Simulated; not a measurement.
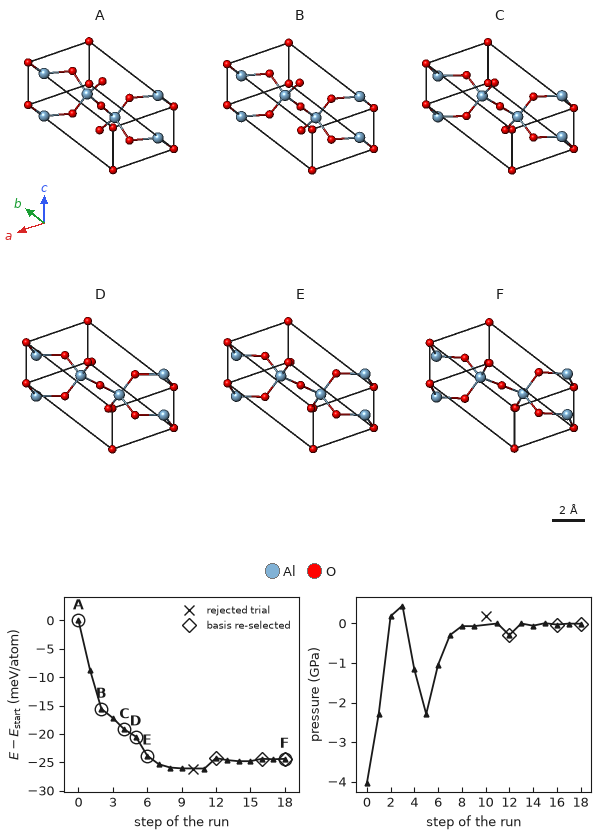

Frames of a relaxation of crystalline Al2O3 (set up in Pnnm), marked on the history of the run. The picture is a ball-and-stick view of the cell of the calculation, seen from a free direction.

The run lets cell and atoms move.

Theory: Kohn-Sham DFT of a periodic cell, PBEsol with D3(BJ), built-in PAW.

Input
```yaml
crystal:
  lattice:
    - [4.613777, 0.0, 0.0]
    - [0.0, 9.563279, 0.0]
    - [0.0, 0.0, 3.119862]
  atoms:
    - { symbol: Al, position: [0.982975, 0.824573, 0.0] }
    - { symbol: Al, position: [0.017025, 0.175427, 0.0] }
    - { symbol: Al, position: [0.482975, 0.675427, 0.5] }
    - { symbol: Al, position: [0.517025, 0.324573, 0.5] }
    - { symbol: O, position: [0.5, 0.5, 0.5] }
    - { symbol: O, position: [0.123635, 0.75305, 0.5] }
    - { symbol: O, position: [0.376365, 0.25305, 0.0] }
    - { symbol: O, position: [0.623635, 0.74695, 0.0] }
    - { symbol: O, position: [0.0, 0.0, 0.0] }
    - { symbol: O, position: [0.876365, 0.24695, 0.5] }
hamiltonian:
  xc: pbesol
  pseudopotentials: { kind: paw }
  dispersion: d3bj
kpoints:
  mp_grid: { grid: [5, 3, 7] }
scf:
  occupations: { method: fermi_dirac, width: 0.05 }
output:
  forces: true
  stress: true
  eigenvalues: true
relax:
  f_tol: 0.01
  max_steps: 40
  cell: { stress_tol: 0.05 }
```

Command:
```bash
dft run input.yaml --threads 4 --pin off --max-ram 11264MiB --backend cpu --events-out ev --progress --plain --runs-dir out
```

Question: What happens along the run?

Answer: The largest moves relative to the cell, 0.95 Å, are those of O atoms. By element the largest moves are O 0.95 Å, Al 0.65 Å. The volume changes by −6.6 %, with a 4.614 → 4.504 Å (−2.4 %), b 9.563 → 9.538 Å (−0.3 %), c 3.120 → 2.993 Å (−4.1 %). Among the contacts that change: Al–O 1.823 → 1.792 Å, Al–O 1.679 → 1.675 Å. Among the angles between lasting bonds that change: O–Al–O 116.8° → 110.8°, O–Al–O 117.7° → 113.3°, Al–O–Al 117.7° → 113.3°. The space group stays Pnnm (No. 58). After 14 accepted moves (18 points after the start) the energy has fallen by 24.4 meV per atom. Largest force component: 0.16 eV/Å at the start, 0.00064 eV/Å at the end. Pressure: −4.05 GPa at the start and −0.01 GPa at the end. The line search rejected the trial step at point 10 of the run, counted from 0. At 3 points the geometry stayed and the basis and grid were re-selected for the new cell (energy shift of 1.8 meV per atom at most each time). Energy changes below include the shifts from bases selected anew. From step 0 to 2: O atoms move most (0.18 Å), volume −2.2 %, energy −15.6 meV per atom. From step 2 to 4: O atoms move most (0.28 Å), volume +1.2 %, energy −3.6 meV per atom. From step 4 to 5: O atoms move most (0.19 Å), volume −0.2 %, energy −1.3 meV per atom. From step 5 to 6: O atoms move most (0.11 Å), volume −1.8 %, energy −3.4 meV per atom. From step 6 to 18: O atoms move most (0.22 Å), volume −3.7 %, energy −0.6 meV per atom.

Run time: the PBEsol+D3(BJ) cell relaxation behind this (10 atoms in its input) took 39 s on 4 threads of Intel Xeon Platinum 8259CL (Skylake/Cascade Lake), with a peak memory of 0.55 GiB. The host was shared, and the program was a development build.
